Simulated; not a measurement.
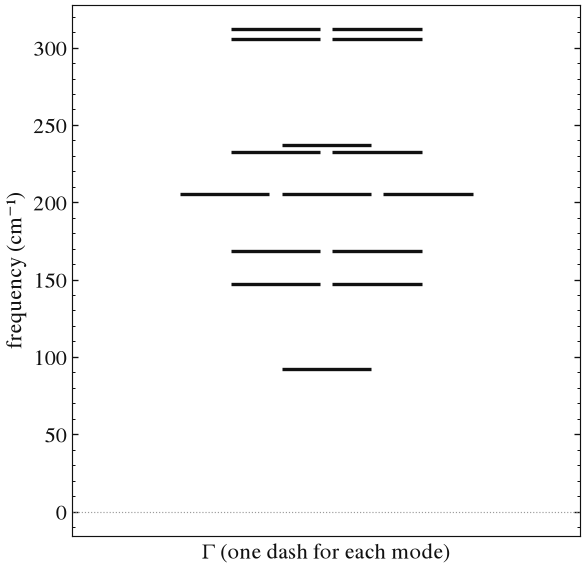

Plotted: zone-centre optical phonon frequencies (the three acoustic modes are left out).

Calculation: harmonic phonon frequencies at the zone centre with atoms at rest in the given cell, without the long-range term of polar modes, the three translations left out, imaginary frequencies are negative; plane waves with PAW datasets, Γ-centred k mesh. Level: LDA, no spin polarisation.

Q: For which of these solids was it computed?
A. VH₂, Fm-3m (No. 225), 6.0 Å³/atom
B. Ta₂C, P-3m1 (No. 164), 13.4 Å³/atom
C. Sc₂Al, P6_3/mmc (No. 194), 20.0 Å³/atom

A: C, Sc₂Al: modes from 92.1 to 312.0 cm⁻¹. The others give: VH₂, modes from 1197.9 to 1375.4 cm⁻¹; Ta₂C, modes from 130.3 to 674.0 cm⁻¹.

For Sc₂Al, limits of the calculation: metal sensitive to the k mesh.

For Ta₂C, limits of the calculation: metal sensitive to the k mesh.

For VH₂, limits of the calculation: metal sensitive to the k mesh.

Timing: 3 timed runs behind this (LDA phonon) took 34 s to 7.6 min of wall time each, on 1 to 2 threads of various Arm Neoverse and Intel Xeon processors. The hosts were shared with other jobs. The program was a development build.
